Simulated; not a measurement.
## SnAs: an electron-density study

Space group Fm-3m; the calculation finds a residual pressure of about 3 GPa at this fixed cell.

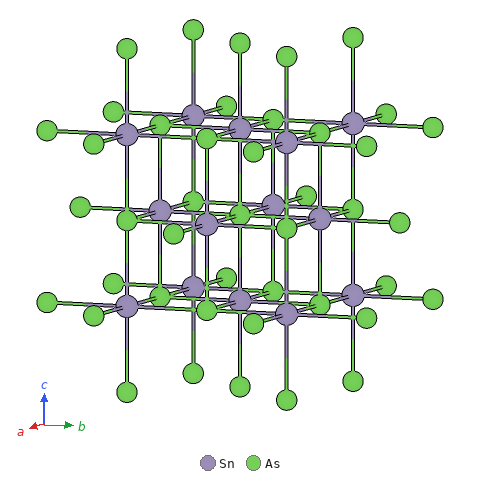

The conventional cell.

```
Sn As
1.0
     5.68100    0.00000    0.00000
     0.00000    5.68100    0.00000
     0.00000    0.00000    5.68100
Sn As
4 4
Direct
  0.00000 0.00000 0.00000
  0.50000 0.50000 0.00000
  0.50000 0.00000 0.50000
  0.00000 0.50000 0.50000
  0.50000 0.00000 0.00000
  0.00000 0.50000 0.00000
  0.00000 0.00000 0.50000
  0.50000 0.50000 0.50000
```

Method: DFT r2SCAN, scalar-relativistic, plane waves, PAW.

Core electrons are frozen (PAW), so the maps are meaningful between the atoms, not at the nuclei.

## 1. Bonding charge

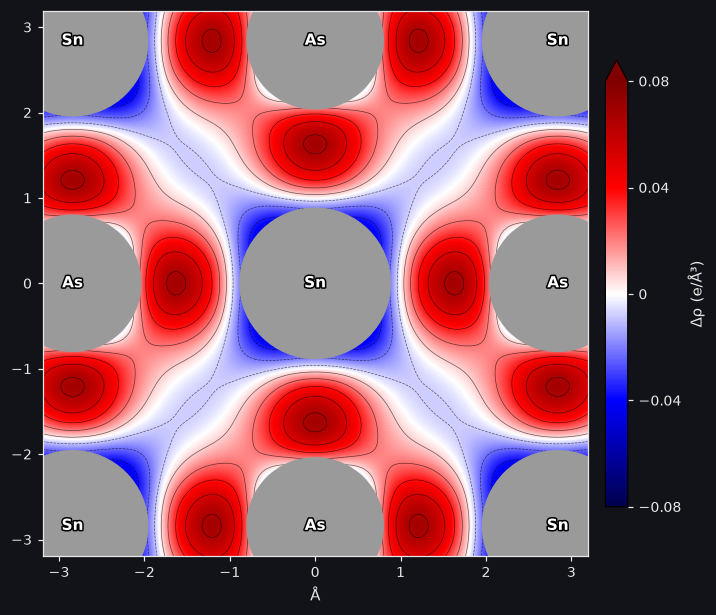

*Density of the crystal less the sum of free-atom densities: a map on the (001) plane of the conventional cell, with grey discs over the atomic cores. Cores are masked to 0.9 Å (Sn) and 0.8 Å (As).*

Where does charge go when the atoms form this crystal?

Answer. As–Sn (2.84 Å): Δρ is +0.06 e/Å³ at the midpoint.
- Over the whole cell, outside the masked cores, the largest gain, 0.07 e/Å³, lies 1.3 Å from an arsenic nucleus and 1.5 Å from a tin one, and the largest loss lies at the edge of the masked core of Sn.
- In all about 0.20 e an atom is rearranged against the free atoms.
- Bader charges: Sn +0.76 and As −0.76 e.

## 2. States by energy

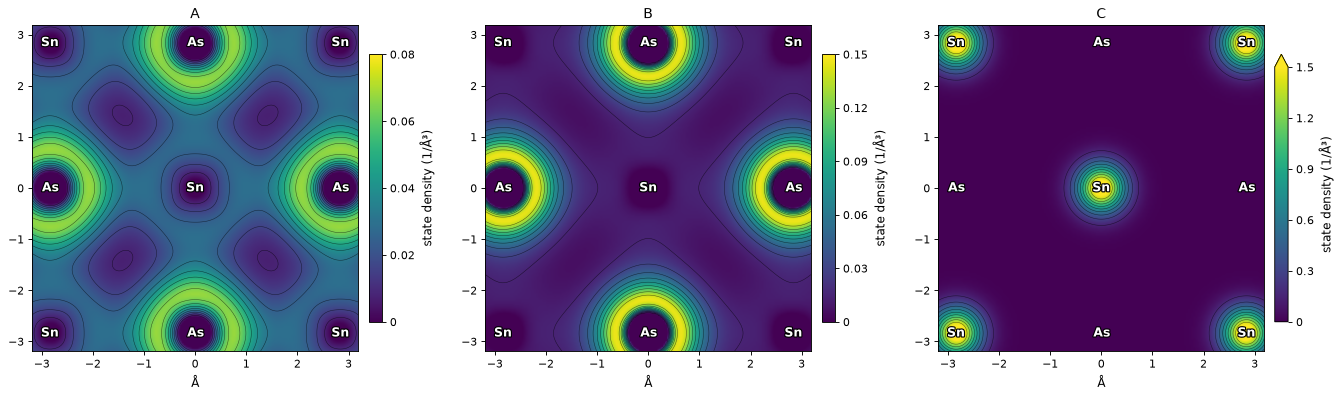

SnAs: densities of the states in three energy windows, on the (100) plane of the conventional cell.

The windows, about the Fermi level, are −22.68 to −22.51 eV, −14.2 to −11.1 eV and −1.2 to 0.0 eV. Which panel shows which?

Answer. Panel A: −1.2 to 0.0 eV, the filled states just under the Fermi level, mainly As 4p (55 %), Sn 5p (25 %) and Sn 5s (15 %).
Panel B: −14.2 to −11.1 eV, a separate group of bands, mainly As 4s (65 %), Sn 5p (20 %) and Sn 5s (10 %).
Panel C: −22.68 to −22.51 eV, a separate group of bands (semicore or deep states), mainly Sn 4d (over 95 %).
The characters are Löwdin shares on a minimal set of atomic orbitals.

## 3. Moving an atom

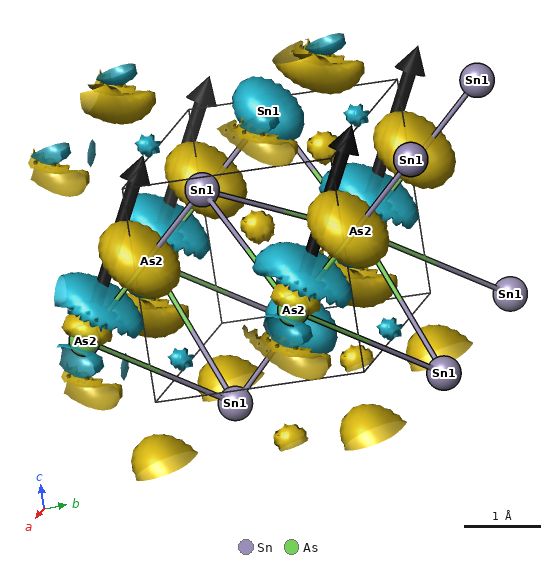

As2 was moved by 0.15 Å roughly along [−2 1 2] in the axes of the cell drawn (arrow, not to scale). Change of the density less the rigid motion of the neutral atom's own density: yellow surfaces at +0.015 and cyan ones at −0.015 e/Å³, in the cell of the calculation (origin moved) seen slightly off an axis.

Describe the electronic response.

Answer. About 0.11 e is rearranged in the cell. Outside the cores the largest gain, 0.03 e/Å³, lies 1.3 Å from an arsenic nucleus and 1.4 Å from a tin one, and the largest loss, 0.03 e/Å³, lies 1.4 Å from a tin nucleus and 1.6 Å from an arsenic one.

How much does the computed force on the atom change?

Answer. The force on it changes by 0.28 eV/Å along the move, against it: a stiffness of about 1.9 eV/Å² for this sublattice shift.

## 4. Change of volume

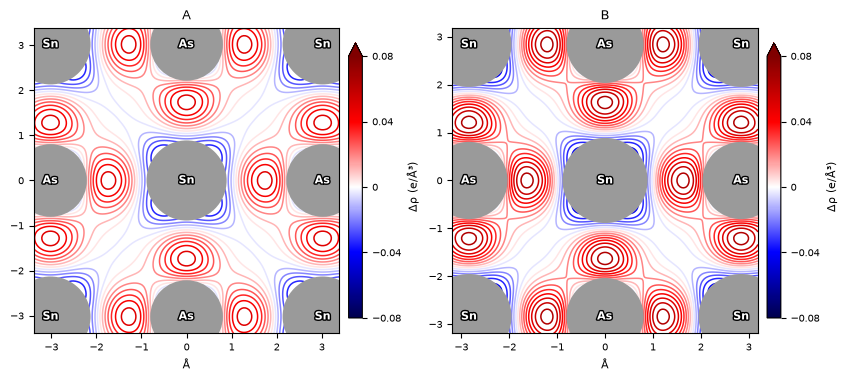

SnAs: deformation density on the (010) plane of the conventional cell at two volumes, with the same fractional coordinates and one colour scale. Grey discs cover the cores.

How do the two volumes compare, and how does the bonding charge respond?

Answer. A is the larger cell: A has 120 % of the volume of B.
From B to A, As–Sn goes from 2.84 to 3.02 Å, and Δρ at its midpoint from +0.06 to +0.05 e/Å³.
The pressure is 2.9 GPa in B and −7.4 GPa in A.
Bader charges in B: Sn +0.76 and As −0.76 e; in A: Sn +0.70 and As −0.70 e.
The rearranged charge is 0.20 e an atom in B and 0.19 e in A.

## 5. Another level of theory

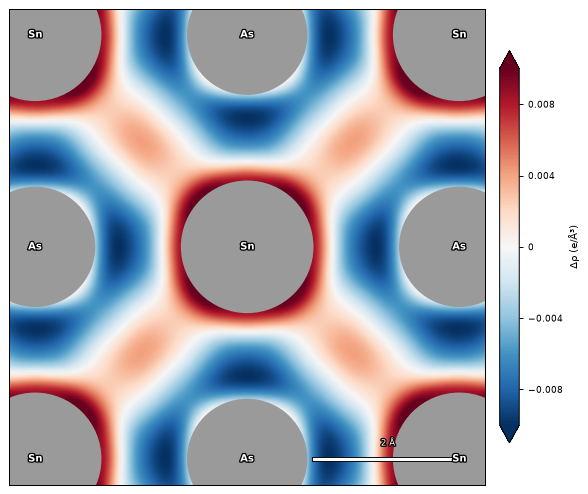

SnAs: difference of two self-consistent densities at the same geometry, ρ(PBEsol) − ρ(r2SCAN), on the (010) plane of the conventional cell. Grey discs cover the cores, where the PAW densities can't be compared. Cores are masked to 0.9 Å (Sn) and 0.8 Å (As).

Both runs: unnamed code, scalar-relativistic, plane waves and PAW, cutoffs of 420 and 500 eV, same k-points and PAW files (made with PBE).

What differs between the two levels of theory?

Answer. Against r2SCAN, and outside the masked cores, the largest gain lies at the edge of the masked core of Sn, and the largest loss, 0.010 e/Å³, lies 1.2 Å from an arsenic nucleus and 1.7 Å from a tin one.
Bader charges are Sn +0.76 and As −0.76 e with r2SCAN and Sn +0.66 and As −0.66 e with PBEsol.
At this volume the pressure is 3 GPa with r2SCAN and 1 GPa with PBEsol.

## 6. Putting it together

Charge passes from Sn (Pauling electronegativity 1.96) to As (2.18), the direction that the scale predicts; the Bader charges fall short of whole formal charges, as they usually do. The two pressures give a mean stiffness −ΔP/Δln V of about 57 GPa over this range, with the atoms held at their fractional positions.

Run times: 25 s (base cell), 8.5 s (state densities), 2.6 min (moved atom), 26 s (scaled cell) and 17 s (PBEsol), on 1 thread of Arm Neoverse N1, with other jobs on the host.
